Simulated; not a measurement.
YSb: several calculations on one system

### A change

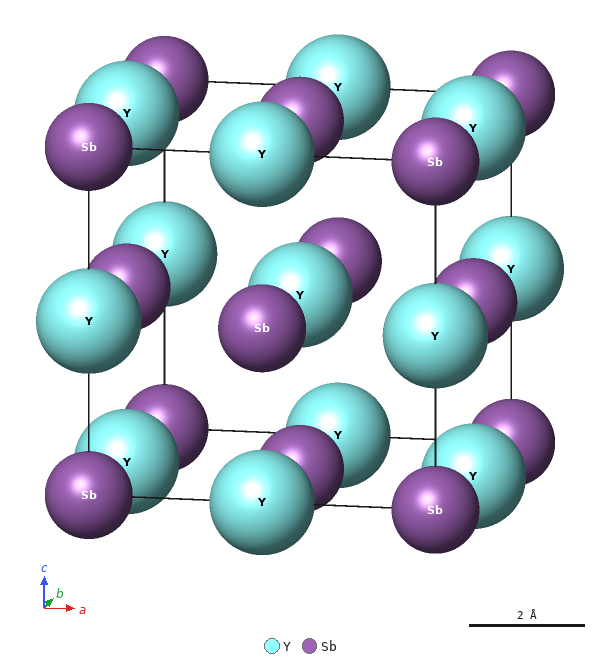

This is a symmetric starting cell of YSb. A spheres-only model of the conventional cell (4 times the calculation's cell), seen slightly off an axis. Lengths and directions refer to the drawn axes.

These are results of DFT PBE, scalar-relativistic, plane waves, PAW, not measurements. Settings: plane-wave cutoff 420 eV; k-point mesh 10 × 10 × 10; occupations gaussian; smearing width 0.1 eV; no spin polarisation.

Now this is done to it. The cell is strained by −3.9 % along a and −0.9 % across it (volume −5.7 %), the atoms keeping their fractional coordinates. No relaxation follows. The starting cell wasn't computed here and needn't be at equilibrium, so the pressure needn't be due to the change alone.

**What does the calculation give for the changed structure?**

Near-neighbour distances before and after: Sb–Y 3.095 → 2.973 to 3.066 Å. The space group (tolerance 0.01 Å) goes from Fm-3m (No. 225) to I4/mmm (No. 139). The pressure is 4.7 GPa (not all of it need come from the change, since the unchanged cell can be under pressure at this level too). The principal stresses (compression positive) are 8.3 GPa along a and 2.9 GPa across it. All forces vanish by symmetry.

Drawn alike, the variant:

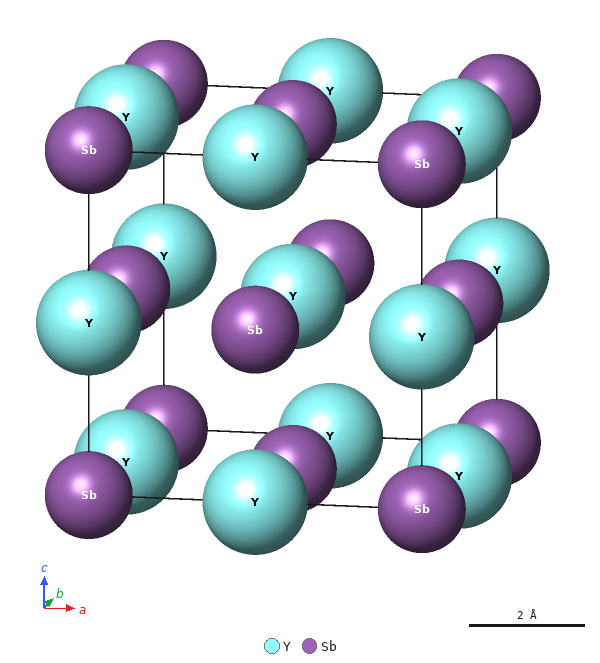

### A change

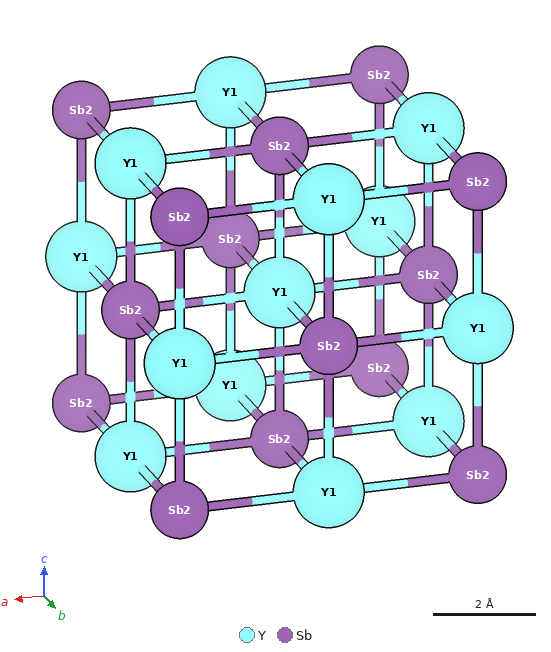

The starting point is a symmetric starting cell of YSb. The picture is a ball-and-stick view of the conventional cell (4 times the calculation's cell), seen from a free direction. Lengths and directions refer to the drawn axes.

The calculation used an electronic-structure code, DFT PBE, scalar-relativistic, plane waves, PAW. (plane-wave cutoff 420 eV; k-point mesh 12 × 12 × 12; occupations gaussian; smearing width 0.1 eV; no spin polarisation)

The variant: All lengths are scaled by +4.0 % (volume +12.6 %), the atoms keeping their fractional coordinates. No relaxation follows. The starting cell wasn't computed here and needn't be at equilibrium, so the pressure needn't be due to the change alone.

The input:
```yaml
crystal:
  lattice:
    - [0.0, 3.22031655, 3.22031655]
    - [3.22031655, 0.0, 3.22031655]
    - [3.22031655, 3.22031655, 0.0]
  atoms:
    - { symbol: "Y", position: [0.5, 0.5, 0.5] }
    - { symbol: Sb, position: [0.0, 0.0, 0.0] }
basis:
  ecutwfc: 420
kpoints:
  mp_grid: { grid: [12, 12, 12] }
hamiltonian:
  xc: pbe
scf:
  occupations: { method: gaussian, width: 0.1 }
output:
  forces: true
  stress: true
  eigenvalues: true
```

Command:
```bash
dft run input.yaml --threads 1 --pin off --max-ram 1331MiB --backend cpu --events-out ev --progress --plain --runs-dir out
```

What does the calculation give for the changed structure?

The pressure is −5.4 GPa (not all of it need come from the change, since the unchanged cell can be under pressure at this level too). All forces vanish by symmetry. Some distances before and after: Sb–Y 3.095 → 3.220 Å. The space group stays Fm-3m (No. 225).

The changed structure in the same view:

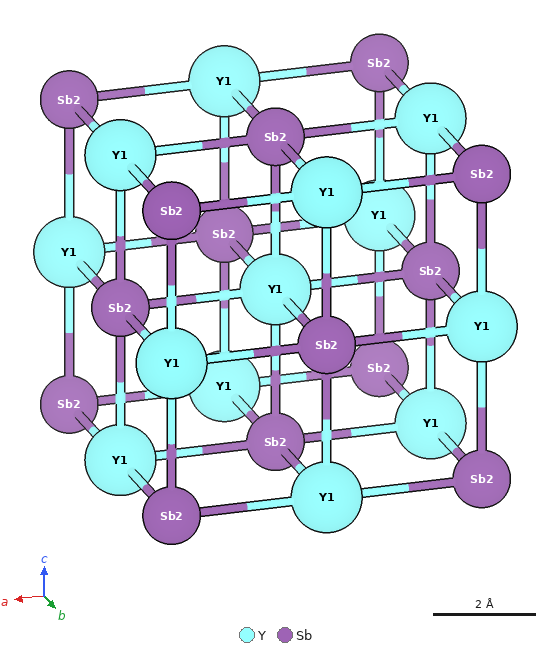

### Distortion

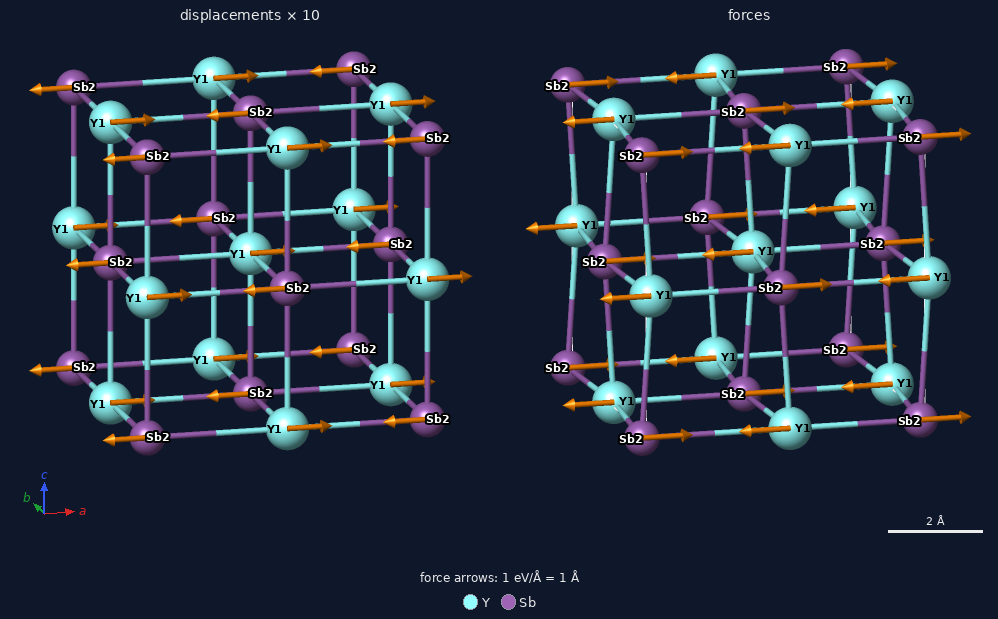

Left: a symmetric starting cell of YSb, with orange arrows for the displacements applied to it (without the part that the change of the cell carries along). Right: the displaced structure with the computed forces. Besides, the cell is strained by −0.7 % along a and +0.8 % across it (volume +1.0 %). The picture is a ball-and-stick view of the conventional cell (4 times the calculation's cell), seen slightly off an axis. Lengths and directions refer to the drawn axes.

The calculation used an electronic-structure code, DFT PBE, scalar-relativistic, plane waves, PAW. Settings: plane-wave cutoff 420 eV; k-point mesh 10 × 10 × 10; occupations gaussian; smearing width 0.1 eV; no spin polarisation.

> Describe the distortion and the response.

Atoms are displaced by 0.10 Å relative to the cell: Sb2 0.10 Å along −a, Y1 0.10 Å along +a. No relaxation follows. The starting cell wasn't computed here and needn't be at equilibrium, so the pressure needn't be due to the change alone. Among the bonded contacts that change: Sb–Y 3.095 → 2.876 to 3.274 Å. The space group (tolerance 0.01 Å) goes from Fm-3m (No. 225) to I4mm (No. 107). The pressure is 0.8 GPa (not all of it need come from the change, since the unchanged cell can be under pressure at this level too). The principal stresses (compression positive) are 4.1 GPa along a and −0.9 GPa across it. The largest forces, 1.1 eV/Å, act on Y1 and Sb2; on Y1 it points along −a. The forces point straight back along the displacements (cosine −1.00).

Run times: 3 timed runs behind this (PBE single point; inputs of 2 atoms) needed 4.7 to 15 s of wall time each, on one thread (processor not recorded). The program was a development build.
